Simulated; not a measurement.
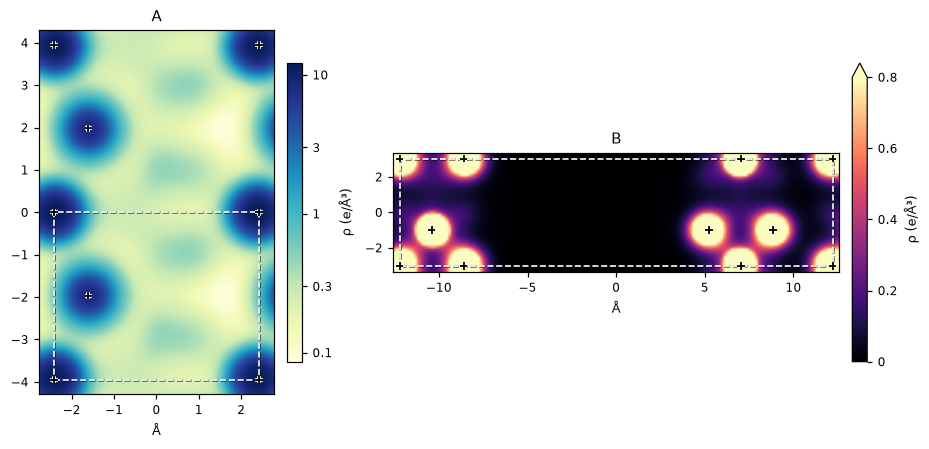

The valence electron density of 2 systems, each on a plane through atoms (crosses mark nuclei in the plane).

The calculation used DFT PBEsol, scalar-relativistic, plane waves, PAW.

System 1: TiO, the (110) plane of the conventional cell. Space group Pmn2₁; not relaxed (largest force 0.4 eV/Å); computed without spin polarisation; PAW files of the earlier set (soft_1).

System 2: Te$_{2}$Mo, the (110) plane of the conventional cell. Space group P-3m1; a structure from a database of computed crystals, not necessarily the ambient phase; computed without spin polarisation; PAW files of the earlier set (soft_1).

```cif
data_structure
_symmetry_space_group_name_H-M 'P 1'
_symmetry_Int_Tables_number 1
_cell_length_a 3.4927
_cell_length_b 3.4927
_cell_length_c 24.4275
_cell_angle_alpha 90.000
_cell_angle_beta 90.000
_cell_angle_gamma 120.000
_cell_volume 258.06
loop_
_atom_site_label
_atom_site_type_symbol
_atom_site_fract_x
_atom_site_fract_y
_atom_site_fract_z
_atom_site_occupancy
Te1 Te 0.33333 0.66667 0.06913 1
Te2 Te 0.66667 0.33333 0.78314 1
Te3 Te 0.66667 0.33333 0.93087 1
Te4 Te 0.33333 0.66667 0.21686 1
Mo1 Mo 0.33333 0.66667 0.85690 1
Mo2 Mo 0.66667 0.33333 0.14310 1
```

Q: Match each panel to its system.

A: Panel A is system 1, TiO: the plane holds Ti and O. Ti–O (2.13 Å): ρ is about 0.45 e/Å³ halfway. Panel B is system 2, Te$_{2}$Mo: the plane holds Te and Mo. Te–Mo (2.70 Å): ρ at the midpoint is about 0.46 e/Å³.

Wall-clock times: PBEsol single point (4 atoms), 23 s on 4 threads of AMD EPYC 7R43 (Zen 3); PBEsol cell relaxation (6 atoms), 60 s on 4 threads of Intel Xeon Platinum 8375C (Ice Lake). Launch command: `dft run input.yaml --threads 4 --pin off --max-ram 8192MiB --backend cpu --events-out ev --progress --plain --runs-dir out`. This isn't a like-for-like benchmark. The hosts were shared with other jobs. The program was a development build.
